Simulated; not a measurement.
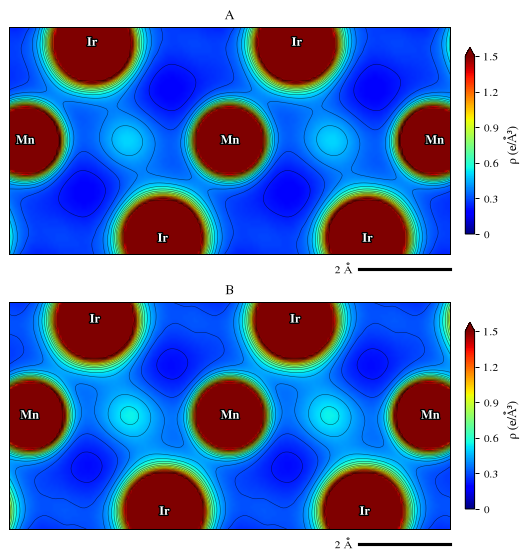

MnIr. The valence electron density of two cells that differ in size, on the (101̄) plane of each (indices in the axes of the calculation cell), at one length scale and on one colour scale: A has 12.9 Å³ an atom and B 12.2.

Method: DFT PBEsol, scalar-relativistic, plane waves, PAW.

In a PAW calculation such maps are meaningful between the atoms, not at the nuclei.

What does the compression do to the bonding and the properties?

From the larger cell to the smaller, Mn–Ir goes from 2.62 to 2.56 Å, and the density at its midpoint from 0.42 to 0.46 e/Å³; the pressure goes from −8 to 10 GPa; the largest moment (Mn) goes from 1.3 to 0.9 μB.

Cost: of two timed runs behind this (PBEsol fixed-volume relaxation), the shorter took 2.6 min of wall time and the longer 2.7 min, on one thread of virtual AMD Turin (Zen 5). Shared hosts; development build.
